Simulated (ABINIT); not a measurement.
## MoSi2: single-point calculation

System: MoSi2 (I4/mmm, 3 atoms in the cell).
Method: Kohn-Sham DFT of a periodic cell, PBEsol, PseudoDojo NC SR PBEsol v0.4.1 standard, no spin polarisation (ABINIT 10.8.3).

The structure derives from an entry of the Crystallography Open Database.

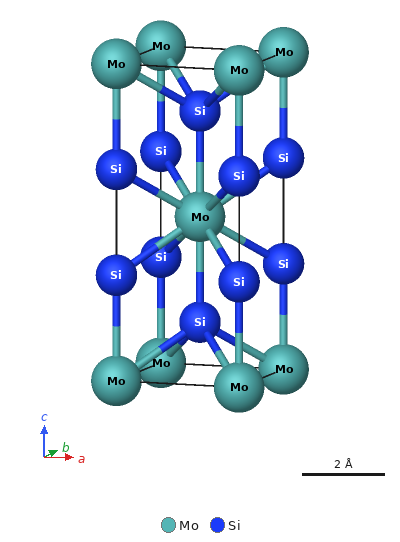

Figure 1. The input geometry (ball-and-stick view of the cell 2 times as large as that of the calculation, set on its symmetry axes, seen slightly off an axis).

Input file:
```
pp_dirpath "./"
pseudos "Mo.upf, Si.upf"

acell 3*1.0 Angstrom
rprim
    -1.6000000000     1.6000000000     3.9305000000
     1.6000000000    -1.6000000000     3.9305000000
     1.6000000000     1.6000000000    -3.9305000000
ntypat 2
znucl 42 14
natom 3
typat 1 2 2
xred
     0.0000000000     0.0000000000     0.0000000000
     0.6670000000     0.6670000000     0.0000000000
     0.3330000000     0.3330000000     0.0000000000

ecut 40.0

kptopt 1
ngkpt 10 10 10
nshiftk 1
shiftk 0.0 0.0 0.0

ixc -116133

nband 15
occopt 7
tsmear 0.1 eV

nstep 100
tolvrs 1.0e-13

iomode 3
prtwf 0
prtden 0
prteig 0
prtebands 0
enunit 1
```

Hardware: 1 thread of Arm Neoverse V2, 24 GiB of memory available, shared host.

Launch command:
```bash
abinit run.abi > log 2>&1
```

What the program printed:
```
.Version 10.8.3 of ABINIT
 Symmetries : space group I4/m m m (#139); Bravais tI (body-center tetrag.)
================================================================================
 Values of the parameters that define the memory need of the present run
     intxc =       0    ionmov =       0      iscf =       7    lmnmax =       6
     lnmax =       6     mgfft =      50  mpssoang =       3    mqgrid =    3001
     natom =       3  nloc_mem =       1    nspden =       1   nspinor =       1
    nsppol =       1      nsym =      16    n1xccc =    2501    ntypat =       2
    occopt =       7   xclevel =       2
       mpw =        3305          nfft =      125000          nkpt =         102
================================================================================
================================================================================

--------------------------------------------------------------------------------
------------- Echo of variables that govern the present computation ------------
--------------------------------------------------------------------------------
 -outvars: echo values of preprocessed input variables --------
            acell      1.8897261259E+00  1.8897261259E+00  1.8897261259E+00 Bohr
              amu      9.59400000E+01  2.80855000E+01
             ecut      4.00000000E+01 Hartree
           enunit           1
                       outvar_i_n : Printing only first  50 k-points.
              ixc     -116133
                       outvar_i_n : Printing only first  50 k-points.
         kptrlatt       10    0    0      0   10    0      0    0   10
          kptrlen      6.04712360E+01
            natom           3
            nband          15
            ngfft          50      50      50
             nkpt         102
            nstep         100
             nsym          16
           ntypat           2
                       prtocc : prtvol=0, do not print more k-points.
           occopt           7
           prtden           0
        prtebands           0
           prteig           0
            prtwf           0
            rprim     -1.6000000000E+00  1.6000000000E+00  3.9305000000E+00
                       1.6000000000E+00 -1.6000000000E+00  3.9305000000E+00
                       1.6000000000E+00  1.6000000000E+00 -3.9305000000E+00
          spgroup         139
           tolvrs      1.00000000E-13
           tsmear      3.67493222E-03 Hartree
            typat      1  2  2
                       outvars : Printing only first  50 k-points.
           xangst      0.0000000000E+00  0.0000000000E+00  0.0000000000E+00
                      -1.6010804650E-16  7.3892566348E-17  5.2432870000E+00
                      -2.4790727546E-17 -1.8252383232E-17  2.6177130000E+00
            xcart      0.0000000000E+00  0.0000000000E+00  0.0000000000E+00
                      -3.0256035843E-16  1.3963671314E-16  9.9083764295E+00
                      -4.6847685524E-17 -3.4492005453E-17  4.9467606462E+00
             xred      0.0000000000E+00  0.0000000000E+00  0.0000000000E+00
                       6.6700000000E-01  6.6700000000E-01 -2.6942337546E-17
                       3.3300000000E-01  3.3300000000E-01 -1.3450972118E-17
            znucl       42.00000   14.00000

================================================================================

 chkinp: Checking input parameters for consistency.

================================================================================
== DATASET  1 ==================================================================

--- !DatasetInfo
iteration_state: {dtset: 1, }
dimensions: {natom: 3, nkpt: 102, mband: 15, nsppol: 1, nspinor: 1, nspden: 1, mpw: 3305, }
cutoff_energies: {ecut:  40.0, pawecutdg:  -1.0, }
electrons: {nelect:   2.20000000E+01, charge:   0.00000000E+00, occopt:   7.00000000E+00, tsmear:   3.67493222E-03, }
meta: {optdriver: 0, ionmov: 0, optcell: 0, iscf: 7, paral_kgb: 0, }
...

 Real(R)+Recip(G) space primitive vectors, cartesian coordinates (Bohr,Bohr^-1):
 R(1)= -3.0235618  3.0235618  7.4275685  G(1)=  0.0000000  0.1653679  0.0673168
 R(2)=  3.0235618 -3.0235618  7.4275685  G(2)=  0.1653679  0.0000000  0.0673168
 R(3)=  3.0235618  3.0235618 -7.4275685  G(3)=  0.1653679  0.1653679  0.0000000
 Unit cell volume ucvol=  2.7160913E+02 bohr^3
 Angles (23,13,12)=  1.38683989E+02  1.38683989E+02  5.98570360E+01 degrees

 getcut: wavevector=  0.0000  0.0000  0.0000  ngfft=  50  50  50
         ecut(hartree)=     40.000   => boxcut(ratio)=   2.04957

--- Pseudopotential description ------------------------------------------------
- pspini: atom type   1  psp file is ./Mo.upf
12 -116133 2 -1 1640                          pspcod,pspxc,lmax,lloc,mmax
     nproj     2     2     2

- pspini: atom type   2  psp file is ./Si.upf
12 -116133 2 -1 1510                          pspcod,pspxc,lmax,lloc,mmax
     nproj     2     2     2

   6.96943745E+02                                ecore*ucvol(ha*bohr**3)
--------------------------------------------------------------------------------

================================================================================

--- !BeginCycle
iteration_state: {dtset: 1, }
solver: {iscf: 7, nstep: 100, nline: 4, wfoptalg: 0, }
tolerances: {tolvrs: 1.00E-13, }
...

     iter   Etot(hartree)      deltaE(h)  residm     vres2
 ETOT  1  -78.642359758555    -7.864E+01 7.976E-02 1.319E+03
 ETOT  2  -78.438145258052     2.042E-01 6.407E-02 4.644E+03
 ETOT  3  -78.804221436401    -3.661E-01 4.572E-02 1.441E+01
 ETOT  4  -78.805563206123    -1.342E-03 1.277E-02 8.962E-01
 ETOT  5  -78.805628524126    -6.532E-05 4.125E-03 8.156E-02
 ETOT  6  -78.805635161529    -6.637E-06 2.549E-03 3.636E-05
 ETOT  7  -78.805635168046    -6.517E-09 1.946E-03 3.131E-07
 ETOT  8  -78.805635168058    -1.269E-11 1.707E-03 9.766E-07
 ETOT  9  -78.805635168143    -8.508E-11 9.429E-04 2.986E-09
 ETOT 10  -78.805635168142     1.478E-12 1.032E-03 5.389E-11
 ETOT 11  -78.805635168144    -2.387E-12 3.128E-04 1.114E-12
 ETOT 12  -78.805635168142     2.061E-12 5.883E-04 8.312E-16

 At SCF step   12       vres2   =  8.31E-16 < tolvrs=  1.00E-13 =>converged.

 Cartesian components of stress tensor (hartree/bohr^3)
  sigma(1 1)=  7.50113486E-05  sigma(3 2)=  0.00000000E+00
  sigma(2 2)=  7.50113486E-05  sigma(3 1)=  0.00000000E+00
  sigma(3 3)=  1.23988837E-04  sigma(2 1)=  0.00000000E+00

--- !ResultsGS
iteration_state: {dtset: 1, }
comment   : Summary of ground state results
lattice_vectors:
- [ -3.0235618,   3.0235618,   7.4275685, ]
- [  3.0235618,  -3.0235618,   7.4275685, ]
- [  3.0235618,   3.0235618,  -7.4275685, ]
lattice_lengths: [   8.57045,    8.57045,    8.57045, ]
lattice_angles: [138.684, 138.684,  59.857, ] # degrees, (23, 13, 12)
lattice_volume:   2.7160913E+02
convergence: {deltae:  2.061E-12, res2:  8.312E-16, residm:  5.883E-04, diffor: null, }
etotal    :  -7.88056352E+01
entropy   :   0.00000000E+00
fermie    :   4.70241886E-01
cartesian_stress_tensor: # hartree/bohr^3
- [  7.50113486E-05,   0.00000000E+00,   0.00000000E+00, ]
- [  0.00000000E+00,   7.50113486E-05,   0.00000000E+00, ]
- [  0.00000000E+00,   0.00000000E+00,   1.23988837E-04, ]
pressure_GPa:  -2.6872E+00
xred      :
- [  0.0000E+00,   0.0000E+00,   0.0000E+00, Mo]
- [  6.6700E-01,   6.6700E-01,  -2.6942E-17, Si]
- [  3.3300E-01,   3.3300E-01,  -1.3451E-17, Si]
cartesian_forces: # hartree/bohr
- [  1.95751104E-19,  -3.82490054E-19,   2.89120579E-19, ]
- [ -5.49440671E-19,  -1.12768183E-18,  -6.66807470E-03, ]
- [  3.53689566E-19,   1.51017188E-18,   6.66807470E-03, ]
force_length_stats: {min:   5.17887870E-19, max:   6.66807470E-03, mean:   4.44538313E-03, }
...

 Integrated electronic density in atomic spheres:
 ------------------------------------------------
 Atom  Sphere_radius  Integrated_density
    1        2.00000         10.59433736
    2        2.00000          1.77831494
    3        2.00000          1.77831494
================================================================================

 ----iterations are completed or convergence reached----

 Mean square residual over all n,k,spin=   14.496E-07; max=  58.835E-05
 reduced coordinates (array xred) for    3 atoms
       0.000000000000      0.000000000000      0.000000000000
       0.667000000000      0.667000000000     -0.000000000000
       0.333000000000      0.333000000000     -0.000000000000
 rms dE/dt=  4.0439E-02; max dE/dt=  4.9528E-02; dE/dt below (all hartree)
    1       0.000000000000      0.000000000000      0.000000000000
    2       0.049527581814      0.049527581814     -0.049527581814
    3      -0.049527581814     -0.049527581814      0.049527581814

 cartesian coordinates (angstrom) at end:
    1      0.00000000000000     0.00000000000000     0.00000000000000
    2     -0.00000000000000     0.00000000000000     5.24328700000000
    3     -0.00000000000000    -0.00000000000000     2.61771300000000

 cartesian forces (hartree/bohr) at end:
    1      0.00000000000000    -0.00000000000000     0.00000000000000
    2     -0.00000000000000    -0.00000000000000    -0.00666807469513
    3      0.00000000000000     0.00000000000000     0.00666807469513
 frms,max,avg= 3.1433606E-03 6.6680747E-03   0.000E+00  0.000E+00  0.000E+00 h/b

 cartesian forces (eV/Angstrom) at end:
    1      0.00000000000000    -0.00000000000000     0.00000000000000
    2     -0.00000000000000    -0.00000000000000    -0.34288618714265
    3      0.00000000000000     0.00000000000000     0.34288618714265
 frms,max,avg= 1.6163810E-01 3.4288619E-01   0.000E+00  0.000E+00  0.000E+00 e/A
 length scales=  1.889726125908  1.889726125908  1.889726125908 bohr
              =  1.000000000000  1.000000000000  1.000000000000 angstroms
 Fermi (or HOMO) energy (eV) =  12.79593   Average Vxc (eV)= -12.45103
 Eigenvalues (   eV  ) for nkpt= 102  k points:
 kpt#   1, nband= 15, wtk=  0.00100, kpt=  0.0000  0.0000  0.0000 (reduced coord)
 -47.83008  -22.02270  -21.91659  -21.91659   -0.63469    6.47071    9.36345    9.77160
  10.16584   10.16584   13.24762   15.90146   15.92316   16.46903   16.47019
 prteigrs : prtvol=0 or 1, do not print more k-points.

--- !EnergyTerms
iteration_state     : {dtset: 1, }
comment             : Components of total free energy in Hartree
kinetic             :  2.56693259662134E+01
hartree             :  1.50030447120102E+01
xc                  : -1.35160045089697E+01
Ewald energy        : -6.27502804158359E+01
psp_core            :  2.56598058105352E+00
local_psp           : -5.54935289169657E+01
non_local_psp       :  9.71591443709415E+00
internal            : -7.88055481454000E+01
'-kT*entropy'       : -8.70227423632889E-05
total_energy        : -7.88056351681423E+01
total_energy_eV     : -2.14441057692018E+03
band_energy         : -4.25301047525772E+00
...

 Cartesian components of stress tensor (hartree/bohr^3)
  sigma(1 1)=  7.50113486E-05  sigma(3 2)=  0.00000000E+00
  sigma(2 2)=  7.50113486E-05  sigma(3 1)=  0.00000000E+00
  sigma(3 3)=  1.23988837E-04  sigma(2 1)=  0.00000000E+00

-Cartesian components of stress tensor (GPa)         [Pressure= -2.6872E+00 GPa]
- sigma(1 1)=  2.20691007E+00  sigma(3 2)=  0.00000000E+00
- sigma(2 2)=  2.20691007E+00  sigma(3 1)=  0.00000000E+00
- sigma(3 3)=  3.64787752E+00  sigma(2 1)=  0.00000000E+00

== END DATASET(S) ==============================================================
================================================================================

 -outvars: echo values of variables after computation  --------
            acell      1.8897261259E+00  1.8897261259E+00  1.8897261259E+00 Bohr
           etotal     -7.8805635168E+01
            fcart      1.9575110446E-19 -3.8249005420E-19  2.8912057933E-19
                      -5.4944067067E-19 -1.1276818293E-18 -6.6680746951E-03
                       3.5368956621E-19  1.5101718835E-18  6.6680746951E-03
            rprim     -1.6000000000E+00  1.6000000000E+00  3.9305000000E+00
                       1.6000000000E+00 -1.6000000000E+00  3.9305000000E+00
                       1.6000000000E+00  1.6000000000E+00 -3.9305000000E+00
           strten      7.5011348637E-05  7.5011348637E-05  1.2398883677E-04
                       0.0000000000E+00  0.0000000000E+00  0.0000000000E+00
           xangst      0.0000000000E+00  0.0000000000E+00  0.0000000000E+00
                      -1.6010804650E-16  7.3892566348E-17  5.2432870000E+00
                      -2.4790727546E-17 -1.8252383232E-17  2.6177130000E+00
             xred      0.0000000000E+00  0.0000000000E+00  0.0000000000E+00
                       6.6700000000E-01  6.6700000000E-01 -2.6942337546E-17
                       3.3300000000E-01  3.3300000000E-01 -1.3450972118E-17
 Calculation completed.
```

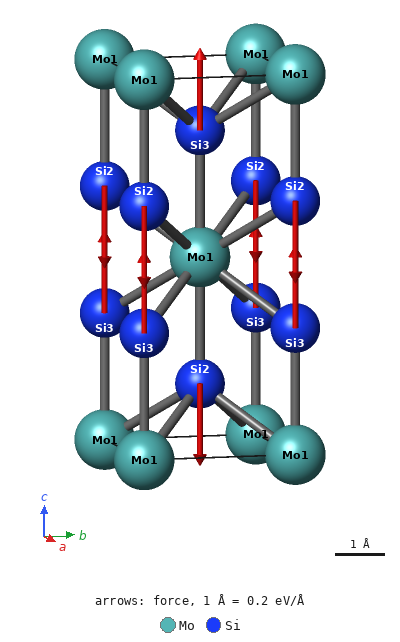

Figure 2. Forces on the atoms as red arrows (ball-and-stick view of the cell 2 times as large as that of the calculation, set on its symmetry axes, seen slightly off an axis; atoms are numbered from 1 in the order of the input). The largest act on Si2, Si3 (0.34 eV/Å). The geometry is not a stationary point of this energy.

Key numbers:

| quantity | value |
| --- | --- |
| outcome | converged |
| space group (tolerance 0.01 Å) | I4/mmm (139) |
| electrons treated | 22 |
| free energy | −2144.4106 eV |
| Fermi energy | 12.796 eV |
| gap on the k-point mesh | none (metallic) |
| pressure | −2.69 GPa |
| largest force (length of the vector) | 0.343 eV/Å |
| wall time | 4 min |
| peak memory | 0.17 GiB |
